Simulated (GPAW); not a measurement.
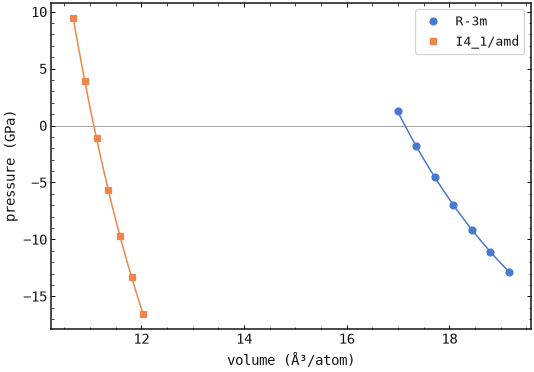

The plot gives the computed pressure against volume, with one curve for each structure, for TiO₂.

How it was computed, with GPAW 26.7.0: PAW DFT in plane waves, on a grid or in atomic orbitals, no spin polarisation; energies at scaled volumes of the given cell, shape and fractions fixed, counted from the fit's minimum, third-order Birch-Murnaghan fit. Level: LDA.

- k mesh: 7×7×7
- occupations: Fermi–Dirac
- smearing width: 0.05 eV
- potentials: GPAW PAW data sets (gpaw data 1.2.1)
- wave cutoff: 800 eV

Q: Order the curves by fitted equilibrium volume, smallest first.

A: I4_1/amd 11.090, R-3m 17.159 Å³/atom.

Q: Order the curves by fitted bulk modulus, smallest first.

A: R-3m 145.2, I4_1/amd 236.1 GPa.

Caveats: the atomic fractions, and in a volume scan the shape, are frozen while scaling, which makes layered, chain and framework solids too stiff.

The computed values:

R-3m:
```json
{"volume (Å³/atom)": "16.99", "pressure (GPa)": "1.25"}
{"volume (Å³/atom)": "17.35", "pressure (GPa)": "-1.79"}
{"volume (Å³/atom)": "17.71", "pressure (GPa)": "-4.52"}
{"volume (Å³/atom)": "18.07", "pressure (GPa)": "-6.96"}
{"volume (Å³/atom)": "18.44", "pressure (GPa)": "-9.14"}
{"volume (Å³/atom)": "18.80", "pressure (GPa)": "-11.09"}
{"volume (Å³/atom)": "19.16", "pressure (GPa)": "-12.83"}
```

I4_1/amd:
```json
{"volume (Å³/atom)": "10.67", "pressure (GPa)": "9.45"}
{"volume (Å³/atom)": "10.90", "pressure (GPa)": "3.87"}
{"volume (Å³/atom)": "11.13", "pressure (GPa)": "-1.13"}
{"volume (Å³/atom)": "11.35", "pressure (GPa)": "-5.63"}
{"volume (Å³/atom)": "11.58", "pressure (GPa)": "-9.67"}
{"volume (Å³/atom)": "11.81", "pressure (GPa)": "-13.30"}
{"volume (Å³/atom)": "12.04", "pressure (GPa)": "-16.56"}
```

Cost: of two timed runs behind this (LDA equation of state; inputs of 3 to 6 atoms), the shorter needed 13 min of wall time and the longer 14 min, on 4 MPI ranks of Intel Xeon at 2.5 GHz (Skylake/Cascade Lake). The hosts were shared with other jobs.
